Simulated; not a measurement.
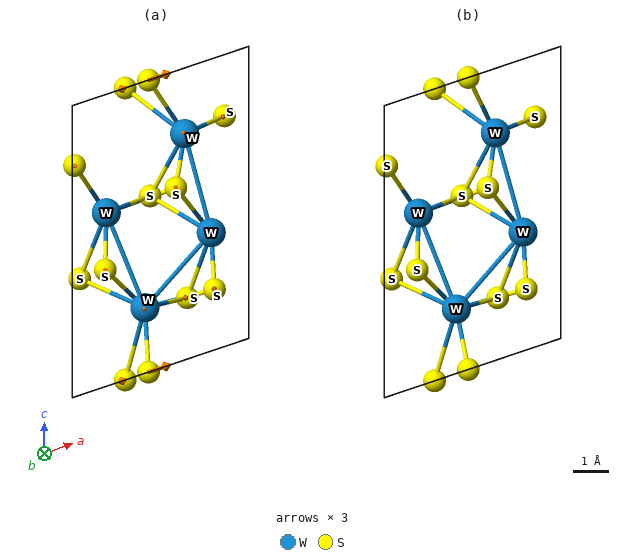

The structure of a defect cell of composition W2S5 (cell charge −2) (coarse preliminary run) before (left) and after (right) a relaxation, at one scale. The orange arrows give the displacements, 3 times their true length.

The picture is a ball-and-stick view of the cell of the calculation, seen along the b axis.

Case: W vacancy (site a), charge -2, atoms relaxed at the host's cell.

Computed with DFT PBE, scalar-relativistic, plane waves, PAW. Settings: plane-wave cutoff 420 eV; k-point mesh 1 × 1 × 1; occupations gaussian; smearing width 0.01 eV; collinear spin; atoms relaxed in a fixed cell; force threshold 0.025 eV/Å; at most 45 steps.

Question: Describe what moved and what it gained.

Answer: The largest move is that of an S atom, 0.29 Å along [3 −2 0]. By element the largest moves are S 0.29 Å, W 0.04 Å. The cell doesn't change. Among the contacts that change: W–W 2.951 → 3.002 Å, S–W 2.408 → 2.456 Å, S–W 2.413 → 2.387 Å, S–W 2.418 → 2.442 Å. Among the angles between lasting bonds that change: W–S–W 96.2° → 91.5°. Over 8 accepted moves (10 points after the start) the energy falls by 0.156 eV per cell of the calculation. The largest force component goes from 0.76 to 0.019 eV/Å. The line search rejected the trial steps at points 1, 8 of the run, counted from 0. The program noted that the starting moments weren't kept. The run took 25 s on 4 threads of Arm Neoverse V2, with other jobs on the host, peak memory 0.52 GiB.

Limits of the set-up: the periodic images lie only 5.5 Å apart, so the values are limited by the cell's size; the cell is charged, on a uniform background, and energies carry no finite-size correction.
